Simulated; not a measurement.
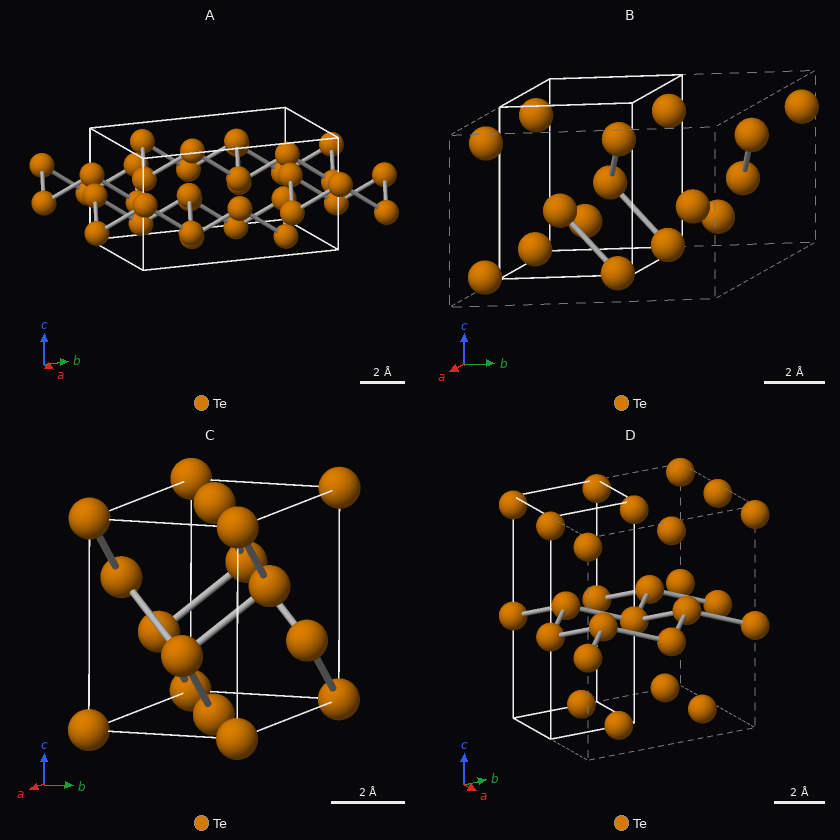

Four structures of Te, each relaxed to rest (conventional cells in solid outline, small ones repeated, each panel with its own scale). Method: DFT PBE, scalar-relativistic, plane waves, PAW, without spin polarisation.

Name the structure in each panel.

A: 18 atoms a cell on a rhombohedral (trigonal R) lattice, R-3; B: 3 atoms a cell on a primitive hexagonal lattice, P3_121; C: 6 atoms a cell on a base-centred monoclinic lattice, C2/m; D: 4 atoms a cell on a primitive hexagonal lattice, P6_3mc.

Rank them by energy, lowest first.

B, then A (+24 meV/atom), C (+43 meV/atom) and D (+269 meV/atom), energies at zero smearing.

Collect the results in a table.

| panel | structure | E − E(lowest) (meV/atom) | volume (Å³/atom) | gap (eV) |
| --- | --- | --- | --- | --- |
| B | P3_121 | 0 | 35.1 | 0.53 |
| A | R-3 | 24 | 37.0 | 0.61 |
| C | C2/m | 43 | 33.0 | metal |
| D | P6_3mc | 269 | 48.1 | metal |

Some of these may be structure types tried for this composition rather than known phases, and the most stable form need not be among them. Gaps are taken on the k-mesh or band path of each run.

Cost: 4 timed runs behind this (PBE cell relaxation; inputs of 3 to 6 atoms) took 47 s to 2.7 min of wall time each, on 1 to 2 threads (processor not recorded). The program was a development build.
